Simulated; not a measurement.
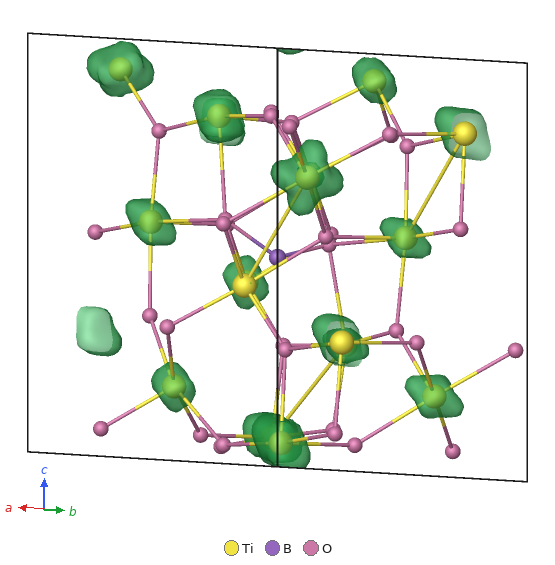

Figure. B on an oxygen site in TiO2 (48-site supercell, charge −1 at the neutral defect's positions). Spin density (up less down): green surfaces at +0.1, none at −0.1 e/Å³, in the supercell (defect at the centre) seen along [110].

Host space group Imma; k mesh 2×2×2, Gaussian smearing of 0.05 eV; spin-polarised; the charge is compensated by a uniform background, with no correction for the cell's size. The B atom has relaxed 1.6 Å away from where it was put; distances are from its end position. The host cell comes from a database of computed structures, not from a measurement. Periodic copies of the defect are only 6.6 Å apart, so its states may overlap. The defect started at one place with small seeded moments; other sites and spin states weren't tried.

Theory: DFT PBE, scalar-relativistic, plane waves, PAW.

In a PAW calculation such maps are meaningful between the atoms, not at the nuclei.

**What does the spin density show?**

The supercell carries 3.9 μB, not a whole number, so levels are partly filled under the smearing.
- The unpaired spin is spread over 16 of the cell's 16 Ti atoms, so it isn't localised in this cell: under 10 % lies on the three atoms within 1.7 Å of the site, out of 48.
- Shares are sums over atomic cells sized by the Bader volumes.
- The cell has no gap at its Fermi level, so the moment rests on partly filled levels; PBE's spreading of carriers and the small cell can cause this, and an isolated defect may keep a whole moment.
- Semilocal functionals often fail to trap an extra electron as a polaron in such oxides.

Time and hardware: of two timed runs behind this (inputs of 48 atoms), the shorter took 25 s of wall time and the longer 8 min, on 4 threads of Arm Neoverse N1. Launch command: `dft run input.yaml --threads 4 --pin off --max-ram 10240MiB --backend cpu --events-out ev --progress --plain --runs-dir out`. The machines were shared, so the times are rough. The program was a development build.
